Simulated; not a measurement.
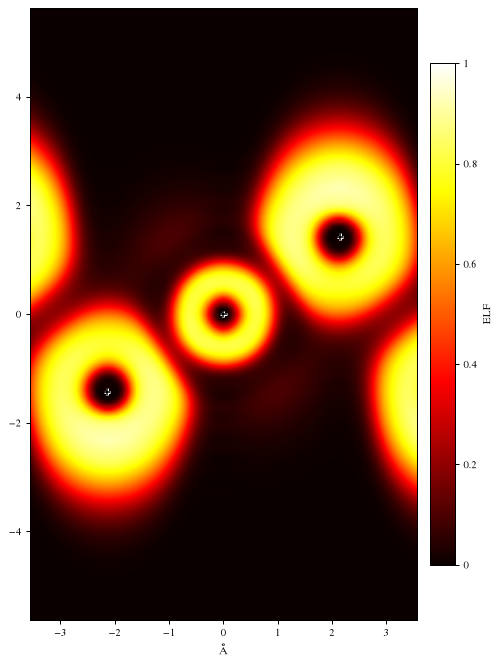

The ELF on a plane through atoms (crosses mark nuclei in the plane).

Method: DFT, PBE, plane waves, PAW.

Candidates:
A. CO₂, a = 4.21 Å, b = 4.21 Å, c = 4.62 Å, α = 90.00°, β = 90.00°, γ = 90.00°. Space group P4₂/mnm; a cell that goes back to a database of computed crystals (as listed there, or changed since), not necessarily the ambient phase; started from the database structure prototype, which need not be the ambient phase; changed on purpose from its base cell (hydrostatic strain +0.3%); not relaxed (largest force 0.8 eV/Å); computed pressure about 5 GPa in this cell.
B. ZrS₂ (slab), a = 3.71 Å, b = 3.71 Å, c = 30.44 Å, α = 90.00°, β = 90.00°, γ = 120.00°. Started from the 1T monolayer prototype, which need not be the ambient phase; changed on purpose from its base cell (hydrostatic strain +0.5%).

Which system is this?

Answer. Candidate B: ZrS₂ on the (110) plane of the calculation cell, a cut from vacuum to vacuum, which holds Zr and S. Zr–S (2.57 Å): the ELF peaks at about 0.85 in the valence shell of S, 0.8 Å from its nucleus, and is about 0.40 at the midpoint.

Time and hardware: of two timed runs behind this (PBE single point; inputs of 3 to 6 atoms), the shorter needed 1.3 s of wall time and the longer 3.8 s, on 4 threads of AMD EPYC 7R43 (Zen 3). The hosts were shared with other jobs. The program was a development build.
